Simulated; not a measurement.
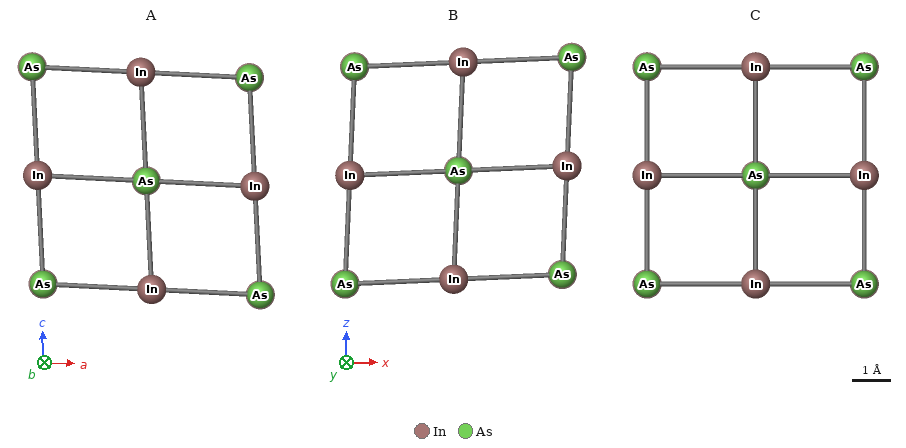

Crystalline InAs (Fm-3m): the cell is strained in shear in the xz plane, with the atoms kept at their fractional coordinates. x, y and z are the Cartesian axes of the input. A ball-and-stick model of the conventional cell (4 times the calculation's cell), seen along the b axis. Lengths and directions refer to the drawn axes.

Level of theory: DFT r2SCAN, scalar-relativistic, plane waves, PAW. Set-up: plane-wave cutoff 500 eV; k-point mesh 14 × 14 × 14; occupations gaussian; smearing width 0.15 eV; no spin polarisation. Energies (free energies at the smearing named) are counted from the cell as listed in its source, which wasn't relaxed.

### Order these geometries by energy, lowest first.

Lowest first: C (the strain 0.00, 0.0 meV/atom), B (the strain 0.0875, 11.7 meV/atom), A (the strain −0.10, 15.0 meV/atom). Over the whole scan: the lowest computed point lies at the strain 0.00 (0.0 meV/atom). The end points stand at 15.0 meV/atom (−0.10) and 15.0 meV/atom (0.10). The unrelaxed reference is under a pressure of −2.4 GPa. The distortion takes the space group from Fm-3m to Immm. At the strain −0.10 the cell of the drawing goes a 5.755 → 5.762 Å, c 5.755 → 5.762 Å, β 90.0° → 95.7°.

Timing: 7 of the runs behind this (r2SCAN single point; inputs of 2 atoms) took 3.6 to 13 s of wall time each (median 13 s), on one thread (processor not recorded). The program was a development build.
